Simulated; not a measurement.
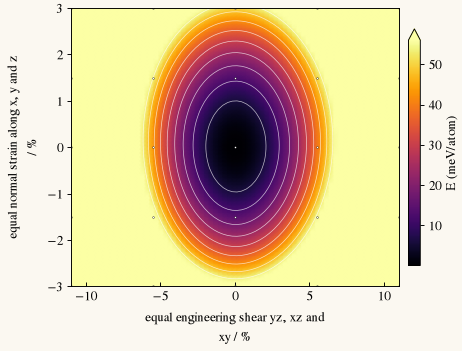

AlGaN₂ (P-4m2, No. 115; 4 atoms in the cell). 
- The energy is mapped over two homogeneous strains (x along [1 0 0], y along [0 1 0], z along [0 0 1] of the conventional cell).
- The first coordinate is: equal engineering shear yz, xz and xy; the second: equal normal strain along x, y and z.
- Relaxed at each point: the atoms inside the fixed cell.
- Grid: 5 × 5 points.
- Points are written as (first, second).
- Energies: meV/atom, counted from the lowest grid point.
- Theory: DFT LDA, scalar-relativistic, plane waves, PAW. Settings: cutoff 520 eV, k-mesh 8×8×6 in the order of the run's cell vectors, gaussian smearing 0.05 eV, no spin polarisation.

In the figure: a smooth colour map with a few white contour lines, dots at the grid points, one colour for all values above the top of the scale. Between grid points the surface is interpolated.

> Where is the minimum, and how stiff is the crystal against these two strains (in GPa)?

The interpolated minimum is at 0.0 % and 0.0 %. Divided by the cell volume of 42.5 Å³, the second derivatives of the energy there are about 410 GPa along the first strain and 1900 GPa along the second, with a cross term of about 0 GPa (relaxed ions). Round the minimum the two coordinates are nearly uncoupled.

PAW datasets: the set soft_1.

Cost: the run behind this (4 atoms in its input) needed 14 min (wall time) on one thread of AMD EPYC 7R43 (Zen 3). Launch command: `dft run input.yaml --threads 1 --pin off --max-ram 2048MiB --backend cpu --events-out ev --progress --plain --runs-dir out`. The host was shared, and the program was a development build.
